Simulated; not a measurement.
Geometry relaxation, with input and output: Ga₂₄As₂₄H (part 3 of 3)

Continued. System: Ga₂₄As₂₄H (defect cell, 49 atoms in the cell). Method: DFT PBE, scalar-relativistic, plane waves, PAW, spin-polarised; cutoff 420 eV, 2×2×2 k-mesh, Gaussian smearing of 0.05 eV, collinear spins. The structure derives from a Materials Project entry.

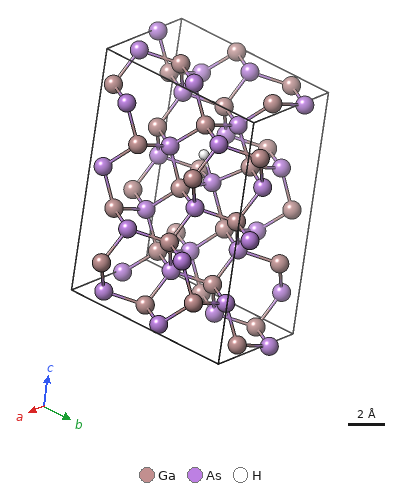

Fig. 1: The geometry at step 7 of the log (ball-and-stick view of the cell of the calculation, seen slightly off an axis).

### Output, continued
```
--- Forces (eV/Å), atoms counted from 1 ---
  atom   1  Ga    -0.00051608    -0.00095428    -0.00466958
  atom   2  Ga    -0.00020234     0.00188785     0.00429730
  atom   3  Ga     0.00235416    -0.00116347    -0.00263892
  atom   4  Ga     0.00684806    -0.00437085     0.00591777
  atom   5  Ga    -0.00732853     0.00322359     0.00414654
  atom   6  Ga    -0.00089740    -0.00076144    -0.00067902
  atom   7  Ga     0.00260329     0.01527060    -0.01391203
  atom   8  Ga    -0.00214932    -0.00108359     0.00387809
  atom   9  Ga    -0.00158667     0.00019776    -0.00024948
  atom  10  Ga    -0.00409711     0.00522029     0.00097854
  atom  11  Ga     0.00423490     0.00479220    -0.00171474
  atom  12  Ga     0.00172860    -0.00189353     0.00003347
  atom  13  Ga    -0.00764999     0.00088544     0.00150270
  atom  14  Ga     0.00234953     0.00527948     0.00283841
  atom  15  Ga    -0.00280253     0.00074635     0.00065970
  atom  16  Ga     0.00309859    -0.00007539     0.00129464
  atom  17  Ga    -0.00411185    -0.00571796     0.00025955
  atom  18  Ga    -0.00406216     0.00251028     0.00183435
  atom  19  Ga    -0.00232768    -0.00240668    -0.00497301
  atom  20  Ga     0.00782867    -0.00247948     0.00383085
  atom  21  Ga    -0.00551152     0.00615993     0.00038421
  atom  22  Ga    -0.00014548     0.01846786     0.00213588
  atom  23  Ga     0.00399569    -0.00011839    -0.00468153
  atom  24  Ga     0.00915411     0.00220960     0.00348517
  atom  25  As    -0.00277505     0.00048512    -0.00028506
  atom  26  As    -0.00070427    -0.00156252    -0.00814066
  atom  27  As     0.00129058    -0.00286269    -0.00599878
  atom  28  As     0.00912286     0.00082957    -0.01153459
  atom  29  As    -0.00363136     0.00337908    -0.01261655
  atom  30  As     0.00217862     0.00098619    -0.00255241
  atom  31  As    -0.00212728    -0.01616636     0.02104440
  atom  32  As     0.00230766     0.00159918     0.00320682
  atom  33  As    -0.00762812     0.00471439    -0.00453267
  atom  34  As     0.00966027    -0.01012241     0.00365031
  atom  35  As    -0.00585814    -0.00861416    -0.00263810
  atom  36  As     0.00861710     0.01125659     0.00070004
  atom  37  As    -0.00432808    -0.00234175     0.00363976
  atom  38  As     0.00235999    -0.00551514     0.00265301
  atom  39  As     0.00038562     0.00178816     0.00001393
  atom  40  As     0.00129176    -0.00036606    -0.00088981
  atom  41  As     0.01218093     0.00087396     0.00094517
  atom  42  As     0.00319519    -0.00020257     0.00461986
  atom  43  As    -0.00513387    -0.00233950     0.00315836
  atom  44  As    -0.00296070     0.00383640    -0.00326376
  atom  45  As    -0.00264746    -0.00306176    -0.00238526
  atom  46  As    -0.00186906    -0.00149808     0.01308604
  atom  47  As    -0.00169104    -0.00031711    -0.00165416
  atom  48  As    -0.00066230     0.00120091    -0.00318502
  atom  49  H     -0.01138583    -0.02182160    -0.00100376
  max |Σ_I F_I| component: 1.60e-5 eV/Å
--- Relaxed structure (7 steps of the walk, 7 accepted, 0 SCFs on fresh bases) ---
  F+E_penalty+E_count = -207369.63474938 eV   max|allowed force component| = 2.182e-2 eV/Å
  atoms:
    - { symbol: Ga, position: [0.16641486811732975, 0.8326454461720715, -0.0017888794596724877] }
    - { symbol: Ga, position: [0.6667074737517739, 0.33302793424230404, -0.0016880879732030923] }
    - { symbol: Ga, position: [0.8323805873743518, 0.9991797731304757, 0.8312809307012583] }
    - { symbol: Ga, position: [0.33414091362725756, 0.5001664890007455, 0.8302051899204489] }
    - { symbol: Ga, position: [0.49866078621298093, 0.16991072459570128, 0.6643424570214711] }
    - { symbol: Ga, position: [0.9995793037996568, 0.6654241515998554, 0.6654511427236133] }
    - { symbol: Ga, position: [0.1522624918438147, 0.32311393397463983, 0.49416241533325195] }
    - { symbol: Ga, position: [0.6655726052039351, 0.8331805130702334, 0.4974530239572206] }
    - { symbol: Ga, position: [0.8310670235406898, 0.5002917973592655, 0.3302106099000777] }
    - { symbol: Ga, position: [0.33202219276889294, 0.9979344685563925, 0.3317289896495185] }
    - { symbol: Ga, position: [0.49817786804677816, 0.6657418494599731, 0.16448018148601512] }
    - { symbol: Ga, position: [0.9995035072473164, 0.1644271179814632, 0.1630224211276909] }
    - { symbol: Ga, position: [0.08415867903796187, 0.4174390865186155, 0.0003549853307670964] }
    - { symbol: Ga, position: [0.58550255356568, 0.9175993072035492, 0.0022542326288518405] }
    - { symbol: Ga, position: [0.7492752341426547, 0.5833631297106772, 0.8315414053724465] }
    - { symbol: Ga, position: [0.25114203673829755, 0.08370991839225927, 0.83290996949736] }
    - { symbol: Ga, position: [0.4184500998669082, 0.759562270396388, 0.6709287123459957] }
    - { symbol: Ga, position: [0.9188382080156402, 0.2483631496734425, 0.6686559401062111] }
    - { symbol: Ga, position: [0.08145006126217891, 0.9139302552353274, 0.4976087562537781] }
    - { symbol: Ga, position: [0.5912899361113582, 0.4121225500715029, 0.4971133781167148] }
    - { symbol: Ga, position: [0.748530360117065, 0.08115460682216927, 0.33229079358854285] }
    - { symbol: Ga, position: [0.2534408479416914, 0.5805322223906714, 0.3376200792624664] }
    - { symbol: Ga, position: [0.4153264526968633, 0.24911751130384724, 0.16422821958196906] }
    - { symbol: Ga, position: [0.9175170396589765, 0.7484363412678122, 0.16566914432362198] }
    - { symbol: As, position: [0.3542186738958236, 0.019162242850626787, -0.0011327556557553242] }
    - { symbol: As, position: [0.8535496397112835, 0.519715175045712, -0.0015580150311069602] }
    - { symbol: As, position: [0.022344420973709977, 0.1860734030911682, 0.8349333282528102] }
    - { symbol: As, position: [0.5221695222996245, 0.6907625455143338, 0.8352212428734165] }
    - { symbol: As, position: [0.6905377646100337, 0.3525556262523112, 0.665877184005077] }
    - { symbol: As, position: [0.18474122342887733, 0.8543564179251666, 0.6656650000423677] }
    - { symbol: As, position: [0.3652043793211506, 0.508640005006907, 0.5216566980880328] }
    - { symbol: As, position: [0.8540764285841125, 0.020471168783241595, 0.49983215784183527] }
    - { symbol: As, position: [0.0214947940033354, 0.6840182248227964, 0.33227243222874187] }
    - { symbol: As, position: [0.5183219976112339, 0.1836849276983262, 0.3299228619057498] }
    - { symbol: As, position: [0.6881399998687014, 0.8517457435721876, 0.16722711588099592] }
    - { symbol: As, position: [0.1875346477999817, 0.353618082759605, 0.16749595263625816] }
    - { symbol: As, position: [0.2693705201111246, 0.6026331245661083, -0.002801524652547044] }
    - { symbol: As, position: [0.7692641070793453, 0.10291315764017717, -0.0022015185954254446] }
    - { symbol: As, position: [0.9362029139228769, 0.7700069601455337, 0.8317256757181276] }
    - { symbol: As, position: [0.43700195013832005, 0.2706185733462629, 0.8316701093932619] }
    - { symbol: As, position: [0.6032240468636596, 0.9397625684930231, 0.6642859936604539] }
    - { symbol: As, position: [0.10164663524394295, 0.4352326643274381, 0.6652787560199461] }
    - { symbol: As, position: [0.26764926636326664, 0.10071270039900355, 0.4975582804081483] }
    - { symbol: As, position: [0.7711307646098688, 0.6044097914886346, 0.49787487420894316] }
    - { symbol: As, position: [0.9297373674704774, 0.26762370144831754, 0.326661138062939] }
    - { symbol: As, position: [0.43527879535891156, 0.7679114879113091, 0.331488932911445] }
    - { symbol: As, position: [0.6015352751308861, 0.43628060478237385, 0.1640270120184519] }
    - { symbol: As, position: [0.10304704160661238, 0.9353926017295495, 0.1648050921208748] }
    - { symbol: H, position: [0.42135846020278234, 0.45545099037050185, 0.6286482017605408] }
--- Löwdin populations: 49 sites ---
  site symbol       q [e]    m [muB]
     0     Ga     12.9386     0.0023
     1     Ga     12.9386     0.0027
     2     Ga     12.9382     0.0028
     3     Ga     12.9448     0.0071
     4     Ga     12.9457     0.0066
     5     Ga     12.9371     0.0031
     6     Ga     12.9322     0.0301
     7     Ga     12.9364     0.0002
     8     Ga     12.9394     0.0027
     9     Ga     12.9396     0.0141
    10     Ga     12.9408     0.0134
    11     Ga     12.9386     0.0025
    12     Ga     12.9392     0.0189
    13     Ga     12.9483     0.0121
    14     Ga     12.9381     0.0033
    15     Ga     12.9390     0.0037
    16     Ga     12.9388     0.0208
    17     Ga     12.9488     0.0119
    18     Ga     12.9394     0.0009
    19     Ga     12.9392     0.0241
    20     Ga     12.9381     0.0046
    21     Ga     12.9842     0.2867
    22     Ga     12.9397     0.0026
    23     Ga     12.9401     0.0222
    24     As     15.0181     0.0052
    25     As     15.0175     0.0065
    26     As     15.0177     0.0171
    27     As     15.0112     0.0077
    28     As     15.0115     0.0080
    29     As     15.0168     0.0048
    30     As     14.9512     0.0081
    31     As     15.0204     0.0048
    32     As     15.0144     0.0340
    33     As     15.0162     0.0111
    34     As     15.0168     0.0242
    35     As     15.0141     0.0326
    36     As     15.0190     0.0099
    37     As     15.0177     0.0034
    38     As     15.0187     0.0014
    39     As     15.0166     0.0009
    40     As     15.0176     0.0113
    41     As     15.0167     0.0060
    42     As     15.0171     0.0037
    43     As     15.0160     0.0042
    44     As     15.0217     0.0087
    45     As     15.0136     0.0395
    46     As     15.0178     0.0011
    47     As     15.0175     0.0021
    48      H      1.0223     0.2016
  spilling = 0.001543 (of n_electrons = 673.000000)
settings of this run that can trade accuracy for cost: output.eigenvalues: false. Do not mix this run's numbers with those of runs without the same settings; the input reference describes each key
```

### Trajectory as extended XYZ (Å, eV, eV/Å), 2 of the 7 frames kept, from step=1 to step=7
```
49
Lattice="5.9904 -3.4586 6.5861 -5.9904 3.4586 6.5861 -5.9904 -10.3757 -6.5861" Properties=species:S:1:pos:R:3:forces:R:3 step=1 energy=-207369.23017
Ga   -3.9936    2.3057    6.5860   -0.0028  -0.0008   0.0177
Ga    1.9968   -1.1529    6.5860   -0.0115  -0.0060  -0.0129
Ga   -5.9904   -8.0700    6.5860    0.0244  -0.0415   0.0160
Ga   -5.9904   -8.0700   -0.0001    0.0628   0.0630   0.0163
Ga   -1.9543   -8.1499   -0.0129   -0.5091   0.5869   0.1650
Ga   -1.9968   -8.0700    6.5860    0.0039  -0.0114  -0.0023
Ga   -3.9862   -4.5759   -0.0015   -0.1381  -0.3457  -0.3479
Ga   -3.9936   -4.6114    6.5860    0.0532   0.0148   0.0688
Ga    0.0000   -4.6114    6.5860   -0.0263   0.0427   0.0216
Ga   -5.9904   -1.1528    6.5860   -0.1162  -0.0825  -0.0774
Ga   -1.9968   -1.1529    6.5860    0.0021  -0.0199   0.0106
Ga    3.9936   -4.6114    6.5860    0.0248   0.0255   0.0130
Ga   -1.9968    1.1529    3.2929   -0.0177   0.0201   0.0333
Ga   -1.9968    1.1529    9.8791   -0.0427   0.0100   0.0388
Ga   -3.9936   -9.2228    3.2929    0.1960   0.1131  -0.0409
Ga   -3.9936   -9.2228   -3.2932    0.0015  -0.0086   0.0161
Ga   -5.9658   -5.7963    3.2560   -0.7753  -0.0034   0.5068
Ga    0.0000   -9.2228    3.2930    0.0824  -0.0097   0.0805
Ga   -7.9872   -2.3057    3.2929   -0.0242   0.0375   0.1187
Ga   -2.0046   -5.7484    3.2490    0.2154  -0.0100   0.5738
Ga    1.9968   -5.7642    3.2929    0.0127  -0.0518   0.0084
Ga   -3.9936   -2.3057    3.2929   -0.0168   0.6889   0.2816
Ga    0.0000   -2.3057    3.2930    0.0041   0.0241   0.0257
Ga    0.0000   -2.3057    9.8791   -0.0059   0.0068   0.0360
As    1.9968   -1.1529    2.4633    0.0010  -0.0068  -0.0205
As    1.9968   -1.1529    9.0494    0.0116  -0.0017  -0.0284
As   -5.9904   -8.0700   -4.1228    0.0139  -0.0036  -0.0198
As   -5.9904   -8.0700    2.4633    0.0551  -0.2321  -0.1281
As   -1.9632   -8.0506    2.4489   -0.3454  -0.2414   0.0153
As   -7.9872   -4.6114    2.4633    0.1230  -0.0659   0.0211
As   -4.0616   -4.6062    2.4684    0.6262  -0.2522  -0.3561
As    1.9968   -8.0700    2.4633    0.0418  -0.0061  -0.0190
As   -5.9904   -1.1528    2.4633   -0.0198   0.0149  -0.0520
As    0.0000   -4.6114    2.4633    0.0371   0.1195  -0.1078
As   -1.9968   -1.1529    9.0494   -0.0124   0.0261  -0.0148
As   -1.9968   -1.1529    2.4633    0.0077  -0.0446  -0.0429
As   -1.9968    1.1529    5.7564   -0.0127  -0.0136  -0.0170
As    3.9936   -2.3057    5.7564   -0.0051   0.0028  -0.0020
As   -3.9936   -9.2228    5.7564   -0.0112   0.0118  -0.0196
As   -3.9936   -9.2228   -0.8297   -0.0122  -0.0569  -0.0067
As   -5.9904   -5.7643    5.7564    0.4735  -0.2757  -0.4265
As   -5.9904   -5.7643   -0.8297    0.0914   0.0532   0.0872
As   -2.0114   -5.7951   -0.8146    0.1457   0.0018  -0.0064
As   -1.9968   -5.7642    5.7564   -0.0493  -0.0056  -0.1996
As    1.9968   -5.7642    5.7564    0.0039   0.3252  -0.1043
As   -3.9936   -2.3057    5.7564    0.0169   0.0167   0.0337
As    0.0000   -2.3057    5.7564   -0.0031  -0.0127  -0.0025
As   -5.9904    1.1528    5.7564   -0.0057  -0.0125  -0.0182
H    -3.4945   -6.0391    1.6163   -0.1683  -0.3825  -0.1324
49
Lattice="5.9904 -3.4586 6.5861 -5.9904 3.4586 6.5861 -5.9904 -10.3757 -6.5861" Properties=species:S:1:pos:R:3:forces:R:3 step=7 energy=-207369.63475
Ga   -3.9803    2.3228    6.5917   -0.0005  -0.0010  -0.0047
Ga    2.0090   -1.1365    6.5955   -0.0002   0.0019   0.0043
Ga   -5.9789   -8.0482    6.5880    0.0024  -0.0012  -0.0026
Ga   -5.9678   -8.0397    0.0270    0.0068  -0.0044   0.0059
Ga   -2.0103   -8.0300    0.0279   -0.0073   0.0032   0.0041
Ga   -1.9846   -8.0602    6.5832   -0.0009  -0.0008  -0.0007
Ga   -3.9837   -4.5364   -0.1237    0.0026   0.0153  -0.0139
Ga   -3.9840   -4.5817    6.5947   -0.0021  -0.0011   0.0039
Ga    0.0034   -4.5702    6.5937   -0.0016   0.0002  -0.0002
Ga   -5.9763   -1.1388    6.5744   -0.0041   0.0052   0.0010
Ga   -1.9891   -1.1271    6.5824    0.0042   0.0048  -0.0017
Ga    4.0259   -4.5796    6.5921    0.0017  -0.0019   0.0000
Ga   -1.9986    1.1490    3.3012   -0.0076   0.0009   0.0015
Ga   -2.0029    1.1252    9.8847    0.0024   0.0053   0.0028
Ga   -3.9874   -9.2016    3.3003   -0.0028   0.0007   0.0007
Ga   -3.9865   -9.2211   -3.2803    0.0031  -0.0001   0.0013
Ga   -6.0625   -5.7816    3.3397   -0.0041  -0.0057   0.0003
Ga    0.0109   -9.2566    3.2835   -0.0041   0.0025   0.0018
Ga   -7.9677   -2.2838    3.2784   -0.0023  -0.0024  -0.0050
Ga   -1.9046   -5.7775    3.3345    0.0078  -0.0025   0.0038
Ga    2.0073   -5.7559    3.2759   -0.0055   0.0062   0.0004
Ga   -3.9819   -2.3718    3.2690   -0.0001   0.0185   0.0021
Ga    0.0119   -2.2788    3.2945    0.0040  -0.0001  -0.0047
Ga    0.0204   -2.3037    9.8810    0.0092   0.0022   0.0035
As    2.0139   -1.1471    2.4666   -0.0028   0.0005  -0.0003
As    2.0091   -1.1384    9.0547   -0.0007  -0.0016  -0.0081
As   -5.9824   -8.0967   -4.1263    0.0013  -0.0029  -0.0060
As   -6.0132   -8.0829    2.4876    0.0091   0.0008  -0.0115
As   -1.9642   -8.0778    2.4844   -0.0036   0.0034  -0.0126
As   -7.9988   -4.5908    2.4595    0.0022   0.0010  -0.0026
As   -3.9842   -4.9164    2.3195   -0.0021  -0.0162   0.0210
As    1.9994   -8.0692    2.4679    0.0023   0.0016   0.0032
As   -5.9592   -1.1562    2.4582   -0.0076   0.0047  -0.0045
As    0.0282   -4.5805    2.4506    0.0097  -0.0101   0.0037
As   -1.9818   -1.1693    9.0405   -0.0059  -0.0086  -0.0026
As   -1.9983   -1.1635    2.4609    0.0086   0.0113   0.0007
As   -1.9796    1.1817    5.7616   -0.0043  -0.0023   0.0036
As    4.0049   -2.2818    5.7588    0.0024  -0.0055   0.0027
As   -3.9868   -9.2045    5.7594    0.0004   0.0018   0.0000
As   -3.9853   -9.2046   -0.8170    0.0013  -0.0004  -0.0009
As   -5.9953   -5.7285    5.7872    0.0122   0.0009   0.0009
As   -5.9836   -5.7490   -0.8457    0.0032  -0.0002   0.0046
As   -1.9806   -5.7398   -0.8509   -0.0051  -0.0023   0.0032
As   -1.9837   -5.7424    5.7804   -0.0030   0.0038  -0.0033
As    2.0095   -5.6793    5.7345   -0.0026  -0.0031  -0.0024
As   -3.9783   -2.2890    5.7411   -0.0019  -0.0015   0.0131
As    0.0074   -2.2734    5.7549   -0.0017  -0.0003  -0.0017
As   -5.9733    1.1687    5.7539   -0.0007   0.0012  -0.0032
H    -3.9701   -6.4047    1.6344   -0.0114  -0.0218  -0.0010
```

### Key numbers

| quantity | value |
| --- | --- |
| outcome | converged |
| electrons treated | 673 |
| free energy | −207369.6347 eV |
| Fermi energy | 8.570 eV |
| net moment of the cell | 0.98 μB |
| integrated absolute moment | 1.06 μB |
| final volume | 1091.61 Å³ |
| largest force (length of the vector) at the end | 0.027 eV/Å |
| wall time | 9.4 min (CPU time 70 min) |
| peak memory | 12 GiB |

Hardware: 8 threads of Arm Neoverse V2. The host was shared, and the program was a development build.
